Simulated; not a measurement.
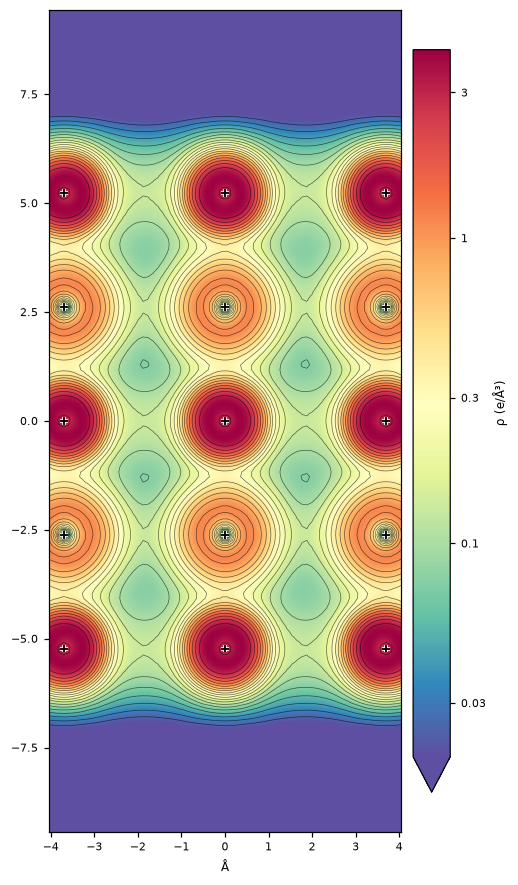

The valence pseudo-density on a plane through atoms (crosses mark nuclei in the plane).

All numbers below come from DFT PBE, scalar-relativistic, plane waves, PAW.

Candidates:
A. ZrS (slab), a = 3.70 Å, b = 3.70 Å, c = 25.46 Å, α = 90.00°, β = 90.00°, γ = 90.00°. Not relaxed (largest force component 1.9 eV/Å).
B. Si, a = 5.47 Å, b = 5.47 Å, c = 5.47 Å, α = 90.00°, β = 90.00°, γ = 90.00°. Space group Fd-3m.

**Which system is this?**

Candidate A: ZrS on the (100) plane of the calculation cell, a cut from vacuum to vacuum, which holds Zr and S. Zr–S (2.61 Å): ρ at the midpoint is about 0.34 e/Å³.

Of two timed runs behind this (inputs of 2 to 10 atoms), the shorter took 8.6 s of wall time and the longer 19 s, on one thread of AMD EPYC 9R45 (Zen 5) or Arm Neoverse N1. The hosts were shared, and the program was a development build.
